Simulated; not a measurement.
# Sr₂HN: an internal coordinate against the cell, part 4 of 4

How does the energy of Sr₂HN (R-3m, No. 166; 4 atoms in the cell) change over two coordinates at once? A grid of runs gives the map.

DFT PBE, scalar-relativistic, plane waves, PAW.

## Step 13: Variant: ecutwfc 700 eV

Contents of input.yaml:

```yaml
crystal:
  lattice:
    - [1.8825925487, 1.0869153148, 6.528830959]
    - [-1.8825925487, 1.0869153148, 6.528830959]
    - [0.0, -2.1738306296, 6.528830959]
  atoms:
    - { symbol: Sr, position: [0.7506668865, 0.7506668865, 0.7506668865] }
    - { symbol: Sr, position: [0.2493331135, 0.2493331135, 0.2493331135] }
    - { symbol: H, position: [0.0, 0.0, 0.0] }
    - { symbol: "N", position: [0.5, 0.5, 0.5] }
basis:
  ecutwfc: "700 eV"
kpoints:
  mp_grid: { grid: [9, 9, 9] }
hamiltonian:
  xc: pbe
scf:
  occupations: { method: gaussian, width: 0.05 }
output:
  forces: true
  eigenvalues: true
  stress: true
```

Launch:

```
$ dft run input.yaml --threads 1 --pin off --max-ram 2048MiB --backend cpu --events-out ev --progress --plain --runs-dir out
```

Output:

```text
Warning: RAYON_NUM_THREADS=1 ignored (pool sized by the plan → 1); use --threads N
basis.fft_grid_basis auto: the FFT boxes are laid along the combinations [[1, 0, -1], [0, 1, -1], [0, 0, 1]] of the cell's own vectors, 3.765, 3.765 and 6.881 Å long. The dense box has 36×36×60 points. Along the cell's own vectors, as sized, it would have 60×60×60, 2.78 times as many. Of the 12 symmetry operations that the crystal satisfies within crystal.symmetry.tolerance (time reversal apart; of a slab, those that keep its plane) the dense box along the cell's own vectors carries 12, and the one as laid loses 8 of those. basis.fft_grid_basis: typed keeps the cell's own vectors: state it where this run's energies or levels are differenced outside the engine with another run's, or held beside a run that keeps those vectors.
Engine: dft, x86_64-unknown-linux-gnu
Pseudopotentials: kind: paw
Pseudopotential: Sr, paw, valence charge 10, recommended cutoff 420 eV (normal), Sr.paw
Pseudopotential: H, paw, valence charge 1, recommended cutoff 420 eV (normal), H.paw
Pseudopotential: N, paw, valence charge 5, recommended cutoff 420 eV (normal), N.paw
Functional definition: PBE
  parameter kappa = 0.804
  parameter beta = 0.06672455060314922
  exchange = pbe_x(kappa = kappa, mu = beta*pi^2/3)
  correlation = pbe_c(beta = beta)
Crystal: 4 atoms, lattice volume = 80.156 Å³
Basis set: ecut = 700 eV, 3347 PW (Γ), FFT grids on a1−a3, a2−a3, a3, exchange–correlation on 72×72×120 points (8 copies of the dense FFT grid, shifted against one another)
Bands: 17, of which v1, the nominal top of the filled ones, is band 13 counted from 1 (12 counted from 0)
Symmetry: 12 space group operations
Space group: R-3m (ITA 166), of the structure as read, at distance tolerance 4.3e-5 Å
k-points: 85 of 729
Non-local potential: Sr, projectors of the file, l = 0: 3, l = 1: 2, l = 2: 2
Non-local potential: H, projectors of the file, l = 0: 2, l = 1: 1
Non-local potential: N, projectors of the file, l = 0: 2, l = 1: 2, l = 2: 1
PAW form: soft (Blöchl's): semilocal exchange-correlation on the pseudo side does not see the compensation charge
PAW one-centre angular grid: Sr, 110 points (default); XC on 64 Gauss nodes
PAW one-centre angular grid: H, 110 points (default); XC on 64 Gauss nodes
PAW one-centre angular grid: N, 110 points (default); XC on 64 Gauss nodes
Initial density: superposition of atomic densities (neutral atoms: chi_scale 0, normalization atom), corrected by the library's trained network
Initial wavefunctions: pseudopotential atomic-orbital guess
Functional: x = pbe(κ = 0.804, μ = 0.2195149727645171), c = pbe(β = 0.06672455060314922)
SCF iter   1: F=—  HF=-7490.128342 eV  |F-HF|=—  |Δ(HF+E_count)|=         —  Δρ=4.32e-3  dr2=4.74e-2  ethr=1.77e-3  ⟨swp⟩=10.5  Hψ=10487  notcnv=0
preconditioner: auto → none  [insulator: Δε(μ)=0.651 eV  Ē_g=13.481 eV  σ=0.050 eV  W_gap=1.00  n_scr=16 (ndim 8)  ℏωp=19.5 eV  f_vac=0.000  D(μ)=0.00/eV (n_scr^D=0)  ε∞_Penn≈3.1]
SCF iter   2: F=—  HF=-7490.123475 eV  |F-HF|=—  |Δ(HF+E_count)|=   4.87e-3  Δρ=2.28e-3  dr2=5.51e-3  ethr=1.82e-4  ⟨swp⟩=3.6  Hψ=3369  notcnv=0
SCF iter   3: F=—  HF=-7490.122711 eV  |F-HF|=—  |Δ(HF+E_count)|=   7.63e-4  Δρ=8.54e-4  dr2=3.70e-4  ethr=2.12e-5  ⟨swp⟩=2.5  Hψ=2306  notcnv=0
SCF iter   4: F=—  HF=-7490.122899 eV  |F-HF|=—  |Δ(HF+E_count)|=   1.87e-4  Δρ=1.51e-4  dr2=1.25e-5  ethr=1.42e-6  ⟨swp⟩=2.1  Hψ=2325  notcnv=0
SCF iter   5: F=—  HF=-7490.122848 eV  |F-HF|=—  |Δ(HF+E_count)|=   5.06e-5  Δρ=4.94e-5  dr2=1.98e-6  ethr=4.79e-8  ⟨swp⟩=2.0  Hψ=2458  notcnv=0
SCF iter   6: F=—  HF=-7490.122848 eV  |F-HF|=—  |Δ(HF+E_count)|=   2.28e-8  Δρ=1.47e-5  dr2=1.59e-7  ethr=7.62e-9  ⟨swp⟩=3.0  Hψ=2661  notcnv=0
SCF iter   7: F=-7490.122848 eV  HF=-7490.122848 eV  |F-HF|=1.52e-8  |Δ(HF+E_count)|=   1.35e-8  Δρ=3.79e-6  dr2=1.96e-8  ethr=3.85e-10  ⟨swp⟩=7.1  Hψ=7800  notcnv=0
SCF 1 converged in 7 iterations: F = -7490.122848 eV  dr2 = 1.96e-8
SCF converged after 7 iterations
Free energy (F): -7490.122848 eV
Harris-Foulkes:  -7490.122848 eV  (|F-HF|=1.52e-8)
Internal energy: -7490.122848 eV  (E = F + TS)
E sigma→0 (E₀):  -7490.122848 eV
Fermi energy:    7.876144 eV
--- Per-component energies (eV) ---
  E_band       = -177.712023
  E_kinetic    = 629.430227
  E_local      = -1508.790686  (includes V_loc(G=0)·N_el)
  E_nonlocal   = 450.490107
  E_hartree    = 381.265432
  E_xc         = -415.610432
  E_vxc        = -411.919715  (∫ρ·V_xc dr)
  E_paw        = -5515.876109  (= ΣΔE_a)
  E_vpaw       = -99.451933  (= ΣTr[D̂ρ^β])
  E_aug_tail   = 0.000008  (compensation charges beyond the density's cutoff)
  E_ewald      = -1511.031396
  E_smearing   = -0.000000  (= −TS)
  E_closure    = 0.000000  (closes the sum)
  Σ components = -7490.122848   (vs F -7490.122848, Δ=0.00e0)
--- Forces (eV/Å), atoms counted from 1 ---
  atom   1  Sr     0.00000000    -0.00000000     2.55329335
  atom   2  Sr    -0.00000000     0.00000000    -2.55329335
  atom   3  H      0.00000000     0.00000000     0.00000000
  atom   4  N     -0.00000000     0.00000000     0.00000000
  max |Σ_I F_I| component: 4.44e-16 eV/Å
--- Stress (GPa, compression-positive) ---
        0.447283       0.000000      -0.000000
        0.000000       0.447283       0.000000
       -0.000000       0.000000     -11.881048
  P = ⅓ Tr σ = -3.6622 GPa (-36.622 kbar)
--- Band table (eV; the first three rows and the last of 85) ---
  k-point 0: bands = ["-27.1890", "-27.1397", "-9.6319", "-8.9985", "-8.9985", "-8.9856", "-8.9526", "-8.9526", "-3.3245", "2.7243", "5.6023", "7.5822", "7.5822", "10.5335", "10.7716", "11.6182", "11.6182"]
  k-point 1: bands = ["-27.1814", "-27.1352", "-9.5958", "-9.0649", "-9.0359", "-9.0120", "-8.9906", "-8.9687", "-3.2818", "2.7761", "5.7941", "7.4807", "7.5912", "10.2479", "10.7995", "10.9875", "11.4766"]
  k-point 2: bands = ["-27.1616", "-27.1241", "-9.5001", "-9.2381", "-9.2233", "-9.0455", "-9.0098", "-9.0096", "-3.1981", "2.9679", "6.2002", "7.1198", "7.5934", "9.5673", "10.0190", "10.7509", "11.7495"]
  k-point 84: bands = ["-27.1601", "-27.1567", "-9.3604", "-9.2893", "-9.0493", "-9.0149", "-9.0060", "-8.9748", "-3.2226", "2.6271", "6.5822", "7.3222", "7.6302", "8.6325", "10.4395", "11.5008", "11.6077"]
```

Wall time 12 s (1 thread of Intel Xeon Platinum 8259CL at 2.50GHz (Skylake/Cascade Lake), shared host); peak memory 0.57 GiB.

```
    run     ending  energy change  pressure (GPa)  gap (eV)  force (eV/Å)  cycles   time
step 12  converged              0            -3.7      0.48          2.55       7  8.3 s
variant  converged  -0.1 meV/atom            -3.7      0.48          2.55       7   12 s
```

Changing the cutoff leaves the energy as it was (-0.1 meV/atom). Cost: 12 s against 8.3 s.

## Step 14: Grid point (−0.207 Å, 4.554)

Contents of input.yaml:

```yaml
crystal:
  lattice:
    - [1.9679706698, 1.1362083959, 5.9746277553]
    - [-1.9679706698, 1.1362083959, 5.9746277553]
    - [0.0, -2.2724167919, 5.9746277553]
  atoms:
    - { symbol: Sr, position: [0.7506668865, 0.7506668865, 0.7506668865] }
    - { symbol: Sr, position: [0.2493331135, 0.2493331135, 0.2493331135] }
    - { symbol: H, position: [0.0, 0.0, 0.0] }
    - { symbol: "N", position: [0.5, 0.5, 0.5] }
basis:
  ecutwfc: 520.0
kpoints:
  mp_grid: { grid: [9, 9, 9] }
hamiltonian:
  xc: pbe
scf:
  occupations: { method: gaussian, width: 0.05 }
output:
  forces: true
  stress: true
  eigenvalues: true
  write_density: true
  write_potential: true
  elf: true
  volumetric_format: npy
```

Launch:

```
$ dft run input.yaml --threads 1 --pin off --max-ram 2048MiB --backend cpu --events-out ev --progress --plain --runs-dir out
```

Output, shortened:

```text
[...]
SCF converged after 6 iterations
Free energy (F): -7490.399642 eV
[...]
E sigma→0 (E₀):  -7490.399642 eV
Fermi energy:    7.786943 eV
[...]
--- Forces (eV/Å), atoms counted from 1 ---
  atom   1  Sr    -0.00000000    -0.00000000     1.75987944
  atom   2  Sr     0.00000000     0.00000000    -1.75987944
  atom   3  H     -0.00000000     0.00000000     0.00000000
  atom   4  N     -0.00000000     0.00000000     0.00000000
[...]
--- Stress (GPa, compression-positive) ---
       -3.434706       0.000000       0.000000
        0.000000      -3.434706       0.000000
        0.000000       0.000000      -4.287971
  P = ⅓ Tr σ = -3.7191 GPa (-37.191 kbar)
--- Band table (eV; the first three rows and the last of 85) ---
  k-point 0: bands = ["-27.2138", "-27.1317", "-9.7699", "-9.0817", "-9.0817", "-8.9913", "-8.9848", "-8.9848", "-3.5348", "3.0815", "5.6150", "7.0332", "7.0332", "10.8945", "11.1325", "11.1325", "11.4161"]
[...]
```

Wall time 10 s (1 thread of Intel Xeon Platinum 8259CL at 2.50GHz (Skylake/Cascade Lake), shared host); peak memory 0.47 GiB.

The maps below are laid out on this run's own conventional cell (a, b, c = 3.936, 3.936, 17.924 Å).

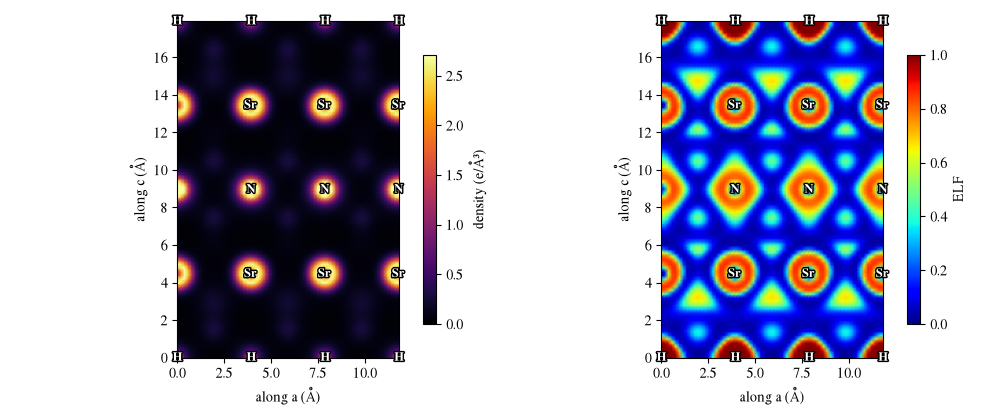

Density (left) and ELF (right) in a lattice plane of the grid's cell (edges 3.94 and 17.92 Å, at 0.000 of the third edge), which holds Sr and H and N. Only atoms in the plane are labelled; the density scale stops at 2.71 e/Å³. Both are smooth fields of the valence electrons: close to the nuclei they are not physical.

The highest ELF values outside the cores: 1.00 at H; 0.84 in the shell around N, 0.7 Å from N.

Energy on the map's scale: 91 meV/atom.

## Step 15: The map

49 points were computed. Energies in meV/atom, from the relaxed crystal:

```
c/a of the conventional cell at fixed volume ↓, shift of Sr1 along [0 0 1], its symmetry partners moved alike (measured in the relaxed cell) (Å) →  −0.311  −0.207  −0.104  0.000  0.104  0.207  0.311
                                                                                                                                             5.634     448     270     129     52     53    144    327
                                                                                                                                             5.418     381     210      84     23     37    134    313
                                                                                                                                             5.202     320     161      52      6     31    131    305
                                                                                                                                             4.986     268     124      32      0     34    136    301
                                                                                                                                             4.770     228     101      25      6     47    148    304
                                                                                                                                             4.554     201      91      30     22     68    166    311
                                                                                                                                             4.338     187      94      47     48     97    191    323
```

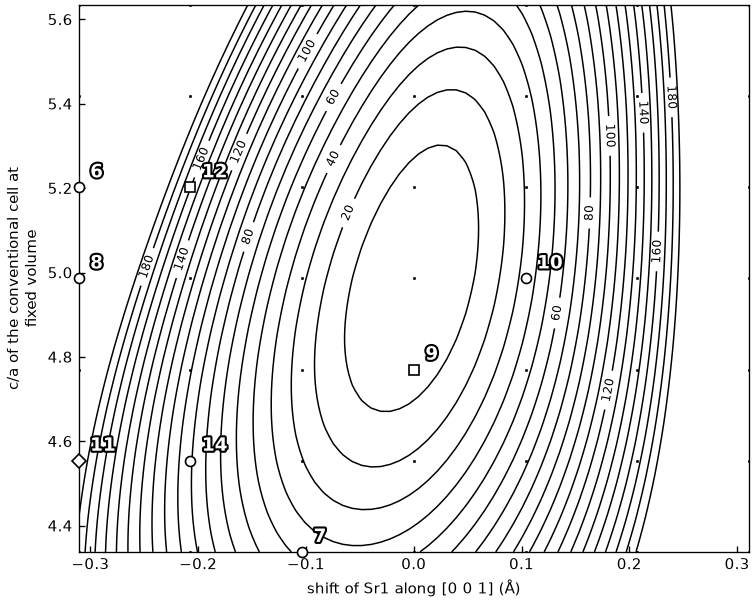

The map; numbers mark the steps of this session that print a point's run. The picture shows contour lines labelled in meV/atom, dots at the grid points.

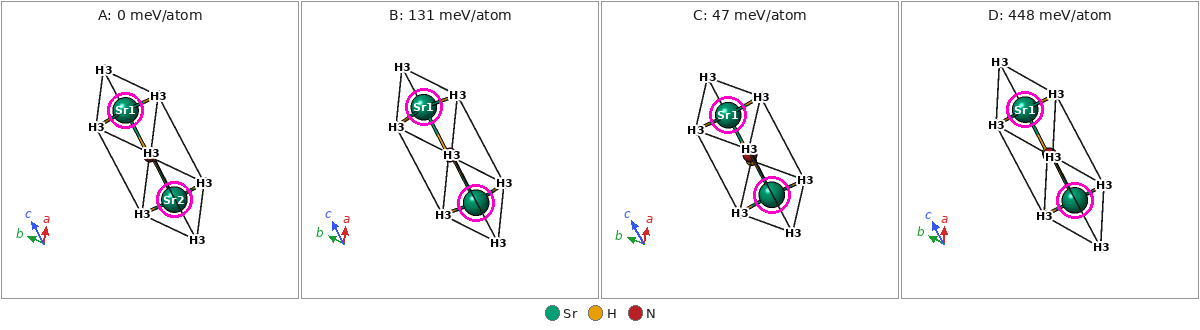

Structures on the grid, at one scale: A at (0.000 Å, 4.986); B at (0.207 Å, 5.202); C at (−0.104 Å, 4.338); D at (−0.311 Å, 5.634). Rings mark the moved atoms.

The largest force on an atom (eV/Å) at each point:

```csv
"c/a of the conventional cell at fixed volume ↓, shift of Sr1 along [0 0 1], its symmetry partners moved alike (measured in the relaxed cell) (Å) →",−0.311,−0.207,−0.104,0.000,0.104,0.207,0.311
5.634,3.40,2.93,2.00,0.71,0.80,2.44,4.03
5.418,3.39,2.78,1.75,0.46,1.00,2.54,3.98
5.202,3.37,2.55,1.49,0.22,1.17,2.59,3.88
4.986,3.21,2.30,1.23,0.00,1.31,2.61,3.75
4.770,2.97,2.03,0.97,0.20,1.42,2.58,3.57
4.554,2.70,1.76,0.72,0.38,1.49,2.52,3.37
4.338,2.42,1.49,0.49,0.53,1.53,2.42,3.15
```

## Step 16: Results

What follows sums up all 4 parts. Changes of volume or cell count from the first structure of part 1.

| quantity | value |
| --- | --- |
| relaxed cell (conventional) | a = 3.819 Å, b = 3.819 Å, c = 19.040 Å, α = 90.00°, β = 90.00°, γ = 120.00° |
| space group (0.01 Å) | R-3m (No. 166) |
| volume | 20.04 Å³/atom |
| lowest point | (0.000 Å, 4.986), 0 meV/atom |
| highest computed point | (−0.311 Å, 5.634), 448 meV/atom above the lowest |
| largest force on an atom (eV/Å) | 0.00 at (0.000 Å, 4.986) to 4.03 at (0.311 Å, 5.634); 0.00 at the lowest point |
| time for all points | 6.8 min on 1 thread, shared host |
| step 13, run with ecutwfc 700 eV (against step 12) | -0.1 meV/atom |

In words: The cell grew by 1.0 % in volume on relaxing. The lowest computed point is at (0.000 Å, 4.986), which is the relaxed crystal itself. The grid shows no other well, apart from its symmetry copies. The highest computed point, (−0.311 Å, 5.634), lies 448 meV/atom above the lowest. Round the minimum the valley is somewhat tilted: raising the first coordinate shifts the best value of the second coordinate upwards (coupling k₁₂/√(k₁₁k₂₂) about −0.4). The gap closes in part of the range. With the other coordinates free, the energies away from the reference would be the same or lower. The final runs have no spin polarisation, so no magnetic state was tried and one may lie lower.

These are semilocal Kohn-Sham gaps, which aren't the measured quantity. Such gaps usually fall short of the measured ones.
